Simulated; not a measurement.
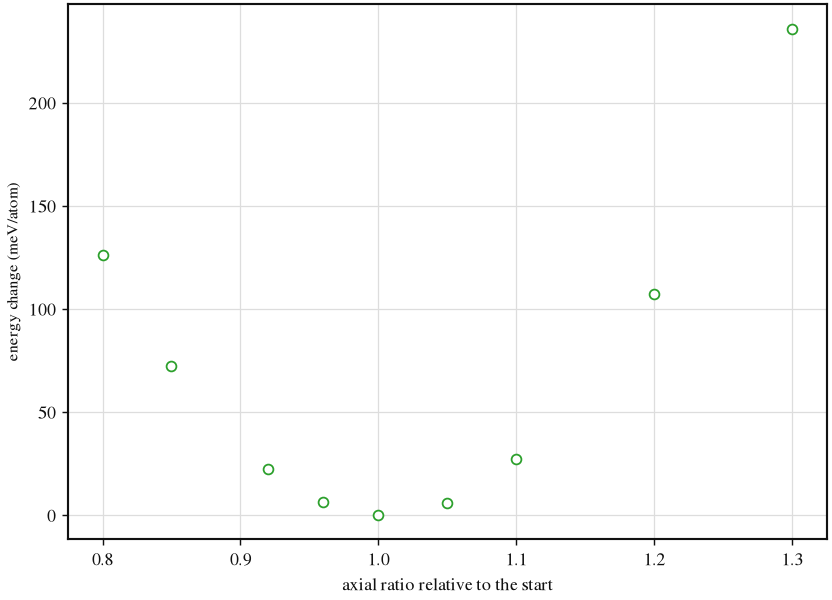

The picture above shows the energy change against relative axial ratio.

Calculation: deformation of a crystal at fixed volume, lengths along the axis scaled against those across it, fractional coordinates fixed, by plane-wave density functional theory with PAW datasets, free energies less that of the undisturbed cell, pressure positive in compression; scalar-relativistic. Level: r2SCAN, no spin polarisation.

For which of these solids was it computed?
A. Ti, Fm-3m (No. 225), 16.7 Å³/atom, path tetragonal
B. Ag, P6_3/mmc (No. 194), 17.8 Å³/atom, path axial
C. ZnO, P6_3mc (No. 186), 11.9 Å³/atom, path axial
D. BiTe, Fm-3m (No. 225), 33.9 Å³/atom, path tetragonal

B, Ag: energy change from 0 meV/atom to 236 meV/atom. The others give: Ti, energy change from 0 meV/atom to 255 meV/atom; ZnO, energy change from 0 meV/atom to 328 meV/atom; BiTe, energy change from 0 meV/atom to 1139 meV/atom.

For Ag, limits of the calculation: reference crystal is not relaxed; the atomic fractions, and in a volume scan the shape, are frozen while scaling, which makes layered, chain and framework solids too stiff.

For BiTe, limits of the calculation: reference crystal is not relaxed.

For Ti, limits of the calculation: reference crystal is not relaxed.

For ZnO, limits of the calculation: reference crystal is not relaxed; the atomic fractions, and in a volume scan the shape, are frozen while scaling, which makes layered, chain and framework solids too stiff.

Cost: 40 of the runs behind this (r2SCAN single point) took 8.7 to 86 s of wall time each (median 22 s), on one thread of various Arm Neoverse and Intel Xeon processors. Launch command: `dft run input.yaml --threads 1 --pin off --max-ram 2560MiB --backend cpu --events-out ev --progress --plain --runs-dir out`. The hosts were shared with other jobs. The program was a development build.
